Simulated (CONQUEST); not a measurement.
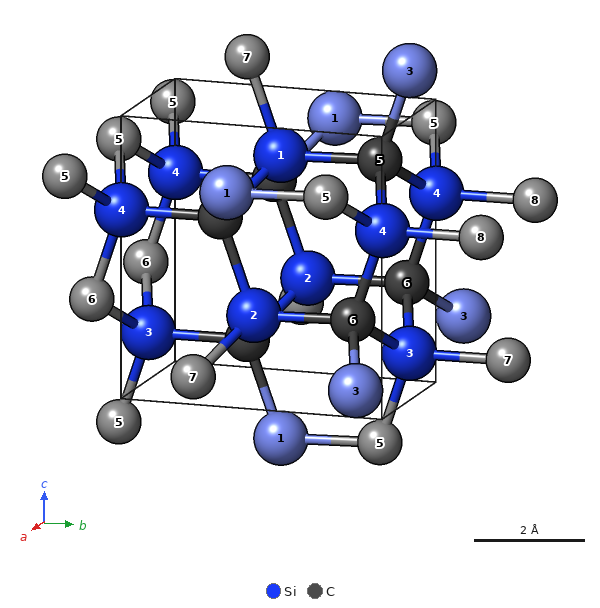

*The input geometry (ball-and-stick view of the cell of the calculation, seen slightly off an axis; neighbours outside the cell are drawn fainter; atoms are numbered from 1 in the order of the input).*

Near neighbours in the crystal (not all of them lie inside the picture): Si has 4 C at 1.82 to 1.92 Å; C has 4 Si at 1.82 to 1.92 Å.

**Run report: SiC, converge calculation**

SiC (P1, 8 atoms in the cell), computed with Kohn-Sham DFT of a periodic cell, PBEsol, PseudoDojo NC PBEsol, no spin polarisation (CONQUEST 1.3).

The structure derives from an entry of the Crystallography Open Database. It belongs to a series of runs on one base structure; here: multisite_range = 8.

Log
```
Simulation cell dimensions:     5.8128 a0 x     9.5393 a0 x    10.0681 a0

      Atomic coordinates (a0)
         Atom         X         Y         Z  Species
            1    2.8664    4.8482    8.3654        1
            2    5.7728    4.8482    3.3313        1
            3    2.8682    0.0127    1.6834        1
            4    5.7746    0.0127    6.7174        1
            5    2.8822    8.4658    8.4915        2
            6    5.7886    8.4658    3.4575        2
            7    2.8949    3.6252    1.7224        2
            8    5.8013    3.6252    6.7564        2

         Monkhorst-Pack mesh:   5 x   3 x   3 gamma-centred
        This calculation includes non-local pseudopotentials,
         with a maximum core radius of      7.03599865

    Job title: SiC
    Job to be run: static calculation

    Ground state search:
      Support functions represented with PAO basis
      Multi-site SFs used with local filter diagonalisation
      Non-spin-polarised electrons
      Solving for the K matrix using diagonalisation
      Using Fermi-Dirac smearing

    Integration grid size:     32 x   48 x   60

    Integration grid spacing:  0.182 a0 x 0.199 a0 x 0.168 a0

    Number of species:  2
    --------------------------------------------------------
    |   #  mass (au)  Charge (e)  SF Rad (a0)  NSF  Label  |
    --------------------------------------------------------
    |   1     28.090       4.000       15.036    4  Si     |
    |   2     12.010       4.000       14.247    4  C      |
    --------------------------------------------------------

          PAOs are contracted to multi-site support functions
          SCF tolerance:                 0.00000100
          SCF iterations:               100

    LibXC version:  6. 2. 2
    Using the GGA functional Perdew, Burke & Ernzerhof SOL
    Using the GGA functional Perdew, Burke & Ernzerhof SOL

           radial cut-off to be used is taken to be max PAO cut-off radius for this species:    7.035999

           greatest ang. mom. for making density from PAOs:  2

           radial cut-off to be used is taken to be max PAO cut-off radius for this species:    6.247137

           greatest ang. mom. for making density from PAOs:  2
    Minimum blocs/proc is     1440. Maximum blocs/proc is     1440
    set_atom_dens: In set_atomic_density, electrons :      32.000000000000
 matrix_size & matrix_size_padH =           32          32
    Init_SFcoeff: Time for making initial multi-site SF coeffficients:         515.87839500 ms

    Screened ion int: energy:     -25.355659765429 Ha

    new_SC_potl: Starting.  Tolerance:  0.10000E-05

    PulayMixSC: Starting Pulay mixing, A_up =  0.500 A_dn =  0.500
    PulayMixSC: Spin non-polarised calculation.
    Init_SFcoeff: Time for making initial multi-site SF coeffficients:         517.50896700 ms
          Harris-Foulkes Energy            :       -41.202764977775679 Ha
          (TS=0 as O(N) or entropic contribution is negligible)
          DFT Total Energy                 :       -40.633374456187696 Ha
          Total number of electrons        :        31.999999999999972
    PulayMixSC: Pulay iteration     1 residual:              0.11028E-01
    Init_SFcoeff: Time for making initial multi-site SF coeffficients:         518.87842300 ms
          Harris-Foulkes Energy            :       -40.961890707909831 Ha
          (TS=0 as O(N) or entropic contribution is negligible)
          DFT Total Energy                 :       -40.938618466316200 Ha
          Total number of electrons        :        32.000014326757039
    PulayMixSC: Pulay iteration     2 residual:              0.33518E-02
    Init_SFcoeff: Time for making initial multi-site SF coeffficients:         514.07088800 ms
          Harris-Foulkes Energy            :       -40.952103690435116 Ha
          (TS=0 as O(N) or entropic contribution is negligible)
          DFT Total Energy                 :       -40.951023104863893 Ha
          Total number of electrons        :        32.000018478420330
    PulayMixSC: Pulay iteration     3 residual:              0.12763E-02
    Init_SFcoeff: Time for making initial multi-site SF coeffficients:         612.80049800 ms
          Harris-Foulkes Energy            :       -40.951630609619997 Ha
          (TS=0 as O(N) or entropic contribution is negligible)
          DFT Total Energy                 :       -40.950696938805635 Ha
          Total number of electrons        :        32.000024379258527
    PulayMixSC: Pulay iteration     4 residual:              0.25194E-03
    Init_SFcoeff: Time for making initial multi-site SF coeffficients:         573.56612800 ms
          Harris-Foulkes Energy            :       -40.951355718019023 Ha
          (TS=0 as O(N) or entropic contribution is negligible)
          DFT Total Energy                 :       -40.951349928524635 Ha
          Total number of electrons        :        32.000024705318339
    PulayMixSC: Pulay iteration     5 residual:              0.40929E-04
    Init_SFcoeff: Time for making initial multi-site SF coeffficients:         514.82772500 ms
          Harris-Foulkes Energy            :       -40.951339616836719 Ha
          (TS=0 as O(N) or entropic contribution is negligible)
          DFT Total Energy                 :       -40.951338204740289 Ha
          Total number of electrons        :        32.000024811947718
    PulayMixSC: Pulay iteration     6 residual:              0.14318E-04
    Init_SFcoeff: Time for making initial multi-site SF coeffficients:         513.11056300 ms
          Harris-Foulkes Energy            :       -40.951342113624854 Ha
          (TS=0 as O(N) or entropic contribution is negligible)
          DFT Total Energy                 :       -40.951341853040248 Ha
          Total number of electrons        :        32.000024862787832
    PulayMixSC: Pulay iteration     7 residual:              0.50093E-05
    Init_SFcoeff: Time for making initial multi-site SF coeffficients:         523.85054500 ms
          Harris-Foulkes Energy            :       -40.951340811086332 Ha
          (TS=0 as O(N) or entropic contribution is negligible)
          DFT Total Energy                 :       -40.951340807843309 Ha
          Total number of electrons        :        32.000024882946214
    PulayMixSC: Pulay iteration     8 residual:              0.75851E-06
    PulayMixSC: Reached SCF tolerance of  0.75851E-06 after      8 iterations
      | Number of electrons      =        32.000025
      |* band energy as 2Tr[K.H] =       -15.357340270383167 Ha
      |  screened ion-ion energy =       -25.355659765429213 Ha
      |  Ha correction           =        -1.518121092434307 Ha
      |  XC correction           =         1.279766311943905 Ha
      |* Harris-Foulkes energy   =       -40.951340811086332 Ha
      |* DFT total energy        =       -40.951340807843309 Ha
      |  estimated accuracy      =        -0.000000003243024 Ha

    force: Forces on atoms (Ha/a0)
    force:  Atom   X              Y              Z
    force:     1   0.0061695157  -0.0075065526   0.0149508644
    force:     2   0.0061695157  -0.0075065526   0.0149508644
    force:     3   0.0030034703   0.0171315541   0.0223878582
    force:     4   0.0030034703   0.0171315541   0.0223878582
    force:     5  -0.0027029458  -0.0162693118  -0.0246689706
    force:     6  -0.0027029458  -0.0162693118  -0.0246689706
    force:     7  -0.0063435791   0.0066610283  -0.0127381661
    force:     8  -0.0063435791   0.0066610283  -0.0127381661

    force: Maximum force :        0.02466897(Ha/a0) on atom         5 in z direction
    force: Force Residual:        0.02371230 Ha/a0
    force: Total stress:         -3.70535766    -0.57848400    -0.31838062 GPa
                            -0.58881001    -4.20447181    -2.29200506
                            -0.31792482    -2.26137362    -6.05696014
    force: Average pressure:      4.65559654 GPa

    force: Finished force
    get_E_and_F: Change in energy during last step of electronic optimisation:  0.13025E-05

    BIBLIOGRAPHY: Please consider citing the following references in the conquest.bib file

    CONQUEST:         Bowler2002pt, Miyazaki2004, Nakata2020
    Basis:            Bowler2019, Nakata2014, Nakata2015
    DM:               Bowler:2006xr
    Pseudopotentials: Hamann2013, Bowler2019
    XC references from LibXC:
```

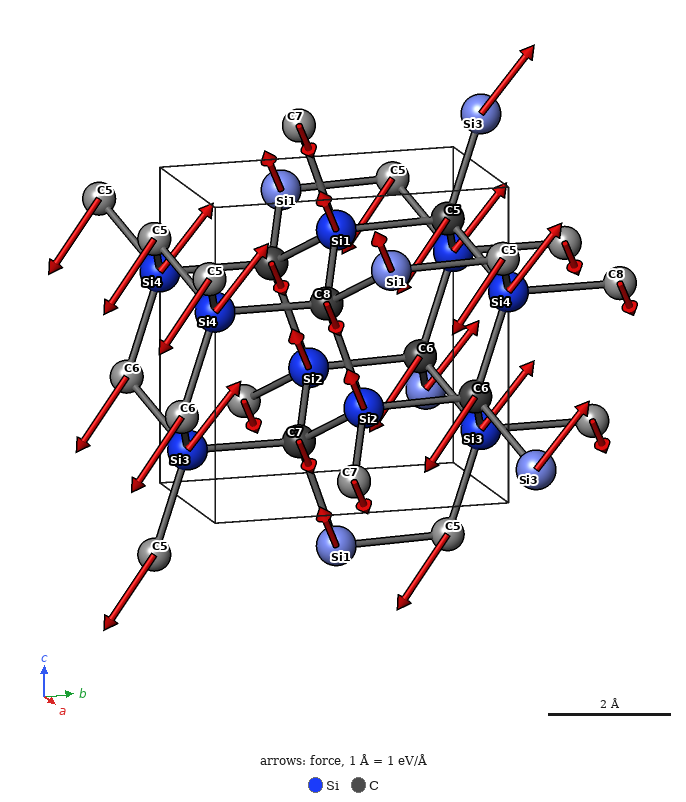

*Forces on the atoms as red arrows (ball-and-stick view of the cell of the calculation, seen slightly off an axis; neighbours outside the cell are drawn fainter; atoms are numbered from 1 in the order of the input).*

The largest act on C5, C6 (1.53 eV/Å); Si3, Si4 (1.46 eV/Å); Si1, Si2 (0.92 eV/Å); C7, C8 (0.81 eV/Å). The geometry is not a stationary point of this energy.

The run was set up as follows.

Input file
```
IO.Title SiC
IO.Coordinates coords.dat
IO.FractionalAtomicCoords T
IO.Iprint 2
IO.Iprint_init 1
General.NumberOfSpecies 2
General.PseudopotentialType hamann
AtomMove.TypeOfRun static
AtomMove.FullStress T
Grid.GridCutoff 120
DM.SolutionMethod diagon
Diag.MPMesh T
Diag.GammaCentred T
Diag.MPMeshX 5
Diag.MPMeshY 3
Diag.MPMeshZ 3
Diag.kT 0.00183747
minE.SCTolerance 1e-6
Basis.MultisiteSF T
Multisite.LFD T
Multisite.Smear T
SC.MaxIters 100
IO.AtomChargeOutput T
%block ChemicalSpeciesLabel
1 28.090 Si
2 12.010 C
%endblock
%block Si
Atom.NumberOfSupports 4
Atom.MultisiteRange 8
Atom.LFDRange 8
%endblock
%block C
Atom.NumberOfSupports 4
Atom.MultisiteRange 8
Atom.LFDRange 8
%endblock
```

Launch command:
```bash
OMP_NUM_THREADS=1 Conquest
```

Results in brief

```tsv
quantity	value
outcome	converged
space group (tolerance 0.01 Å)	P1 (1)
electrons treated	32
free energy	−1114.3428 eV
Fermi energy of the self-consistent step	−5.061 eV
gap on the k-point mesh	2.58 eV
pressure	4.66 GPa
largest force (length of the vector)	1.526 eV/Å
hardware	1 thread of Intel Xeon (Sapphire Rapids), 16 GiB of memory available, shared host
wall time	65 s
peak memory	1 GiB
```
